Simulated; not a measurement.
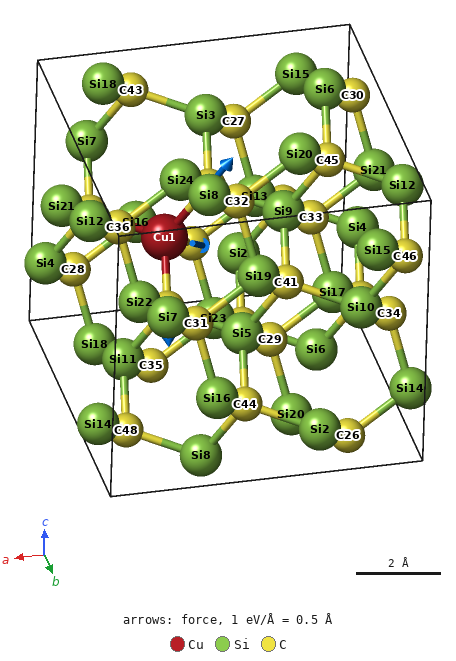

Starting geometry of a defect cell of composition CuSi23C24 with the computed forces as blue arrows. A ball-and-stick model of the cell of the calculation, seen from a free direction.

Case: Cu on a Si site (b), charge +0, atoms relaxed at the host's cell.

Computed with an electronic-structure code, DFT PBE, scalar-relativistic, plane waves, PAW. Settings: plane-wave cutoff 420 eV; k-point mesh 2 × 2 × 2; occupations gaussian; smearing width 0.01 eV; mesh shifted by (0.5, 0.5, 0.5); collinear spin; atoms relaxed in a fixed cell; force threshold 0.025 eV/Å; at most 45 steps.

Question: What follows when this structure is relaxed?

Answer: It isn't relaxed: the largest force vector, on C atoms, is 2.11 eV/Å. The atoms end up moving mostly along the starting forces (cosine between the two patterns 0.94). The largest moves, 0.12 Å, are those of C atoms. Largest moves by element: C 0.12 Å, Cu 0.01 Å, Si 0.01 Å. The cell stays as it was. Among the contacts that change: C–Cu 1.893 → 2.013 Å, C–Si 1.907 → 1.877 Å, C–Si 1.893 → 1.865 Å. Bond angles that change, for instance: Cu–C–Si 109.5° → 105.7°, C–Si–C 109.4° → 105.7°, C–Si–C 109.5° → 105.9°. Over 4 accepted moves (5 points after the start) the energy falls by 0.453 eV per cell of the calculation. The largest force component goes from 2 to 0.0031 eV/Å. The line search rejected the trial step at point 3 of the run, counted from 0. The run took 63 s on 4 threads of AMD EPYC 9R14 (Zen 4) (shared host), peak memory 1.8 GiB.

Limits of the set-up: the periodic images lie only 8.0 Å apart, so the values are limited by the cell's size.
